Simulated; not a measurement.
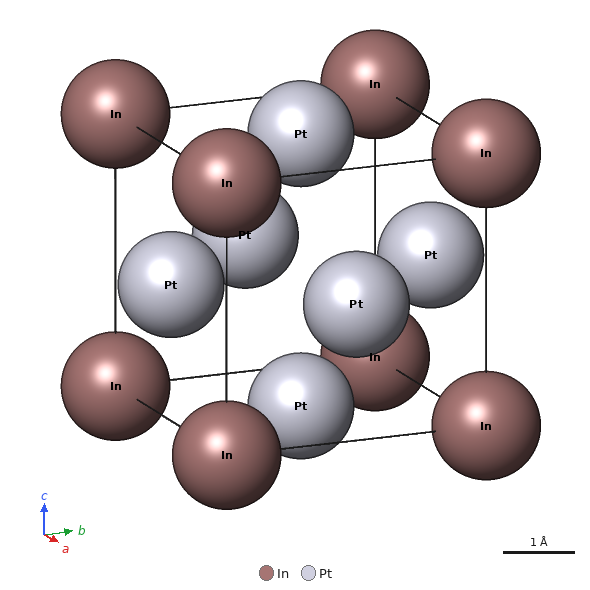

The structure above is drawn in spheres-only style and viewed slightly off an axis. Lines trace the edges of the conventional unit cell. Cell: a = 3.99 Å, b = 3.99 Å, c = 3.99 Å, α = 90.00°, β = 90.00°, γ = 90.00°.

Its origin is a structure as deposited in the Crystallography Open Database. Earlier steps of the study, as a rule a relaxation of our own, may have changed the cell and positions, so they can lie some per cent off the listed ones. The program was used for an electronic-structure calculation on it.

> Describe the arrangement of the atoms.

It has the composition InPt₃. Its lattice is primitive cubic, its space group Pm-3m (No. 221). The prototype is Cu₃Au (L1₂) type. Cell content: 1 In, 3 Pt, that is 1 formula unit. Each In atom has twelve Pt in a cuboctahedral arrangement at about 2.8 Å around it. Each Pt is bonded to eight Pt and four In in a cuboctahedral arrangement (about 2.8 Å to Pt, 2.8 Å to In).

Calculation details: unnamed code, DFT PBEsol, scalar-relativistic, plane waves, PAW; E_cut = 420 eV, a 10×10×10 mesh of k-points, Gaussian smearing of 0.1 eV, no spin polarisation.

> Predict the gap.

A metal: bands cross the Fermi level.

> Give the Bader charge of each element.

In +1.05 e; Pt -0.35 e.

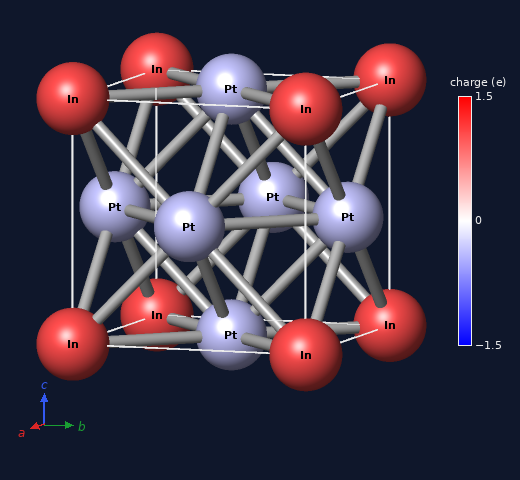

The atoms coloured by those charges. The run's cell of 4 atoms is drawn.

> Is the structure in equilibrium?

Yes. All forces vanish to within 0.01 eV/Å. The pressure is 0.0 GPa, close to zero.

Run time: a run of the PBEsol single point behind this (4 atoms in its input) needed 44 s of wall time on one thread of Arm Neoverse V2, with a peak memory of 0.45 GiB. Launch command: `dft run input.yaml --threads 1 --pin off --max-ram 2560MiB --backend cpu --events-out ev --progress --plain --runs-dir out`. The host was shared with other jobs. The program was a development build.
